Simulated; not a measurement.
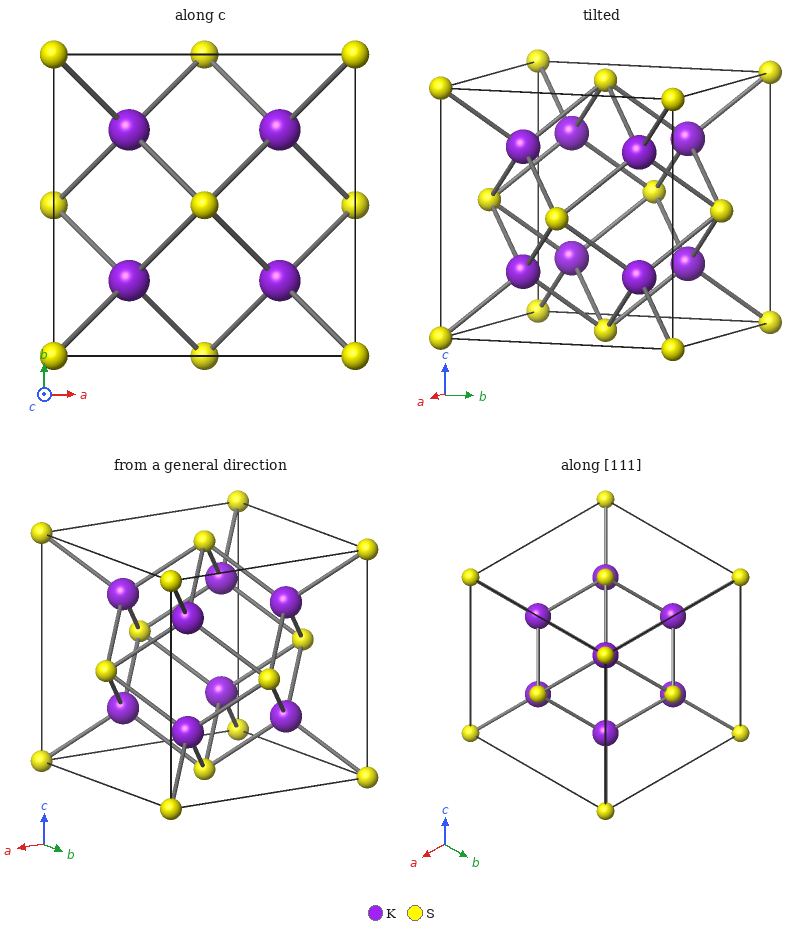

Figure: ball-and-stick view along the c axis, slightly off an axis, from a general direction and along [111]. The conventional unit cell is drawn as a box.

The bonds drawn are K–S up to 3.85 Å (cut-off distances).

Read off the composition.

K2S. The cell holds 8 K, 4 S, counting shared atoms by their share.

Identify the Bravais lattice.

Face-centred cubic.

Identify the space group.

Fm-3m (No. 225), with K on 8c and S on 4a.

Name the structure type.

Antifluorite.

How many neighbours does K have, and of what kind?

Four S in a tetrahedral arrangement.

What is the topology of the bonding, in broad terms?

The bonds build a three-dimensional framework.

The cell started as a structure as deposited in the Crystallography Open Database, with elements exchanged, so it need not be a known form of the compound. The cell was then strained or its atoms displaced on purpose. A calculation with the program used it as input.

Timing: the PBEsol single point behind this (3 atoms in its input) took 2.6 s of wall time on one thread (processor not recorded). The program was a development build.
